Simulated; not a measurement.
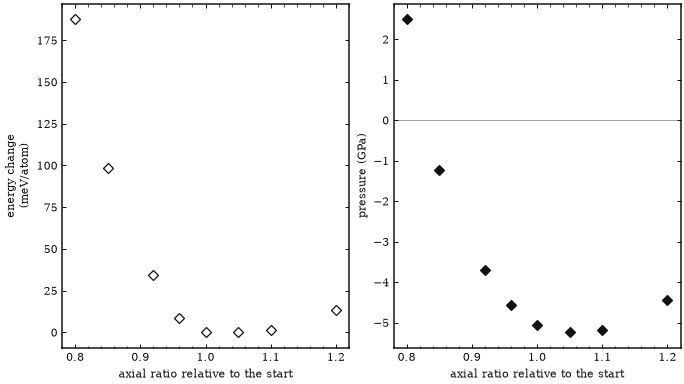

Figure. Energy change and pressure against relative axial ratio for HgTe, space group I-4m2 (No. 119).

The energy change is 188 meV/atom at relative axial ratio 0.80 and 13 meV/atom at 1.20; the lowest computed point is at relative axial ratio 1.00 (0 meV/atom), in a single well. The pressure goes from 2.494 GPa at relative axial ratio 0.80 to −4.451 GPa at 1.20, not monotonically, with a low of −5.239 GPa at 1.05, and changes sign near 0.83.

Computed with an electronic-structure code: deformation of a crystal at fixed volume, lengths along the axis scaled against those across it, fractional coordinates fixed, by plane-wave density functional theory with PAW datasets, free energies less that of the undisturbed cell, pressure positive in compression; scalar-relativistic. Level: LDA, no spin polarisation.

```tsv
setting	value
wave cutoff	420 eV
k mesh	18×18×18
occupations	Gaussian
smearing width	0.15 eV
k shift	(0, 0, 0) (mesh steps)
start	as given
path	tetragonal
axis direction	(0, 0, 1) (Cartesian unit vector)
```

The given structure:
```yaml
crystal:
  lattice:
    - [-3.04560, 3.04560, 1.55941]
    - [3.04560, -3.04560, 1.55941]
    - [3.04560, 3.04560, -1.55941]
  atoms:
    - { symbol: Hg, position: [0.25000, 0.75000, 0.50000] }
    - { symbol: Te, position: [0.00000, 0.00000, 0.00000] }
```

Limits of the calculation: reference crystal is not relaxed; the atomic fractions, and in a volume scan the shape, are frozen while scaling, which makes layered, chain and framework solids too stiff.

Time and hardware: 8 of the runs behind this (LDA single point; inputs of 2 atoms) needed 81 s to 2.4 min of wall time each (median 99 s), on one thread of Intel Xeon at 2.5 GHz (Skylake/Cascade Lake). Launch command: `dft run input.yaml --threads 1 --pin off --max-ram 2560MiB --backend cpu --events-out ev --progress --plain --runs-dir out`. The hosts were shared with other jobs. The program was a development build.
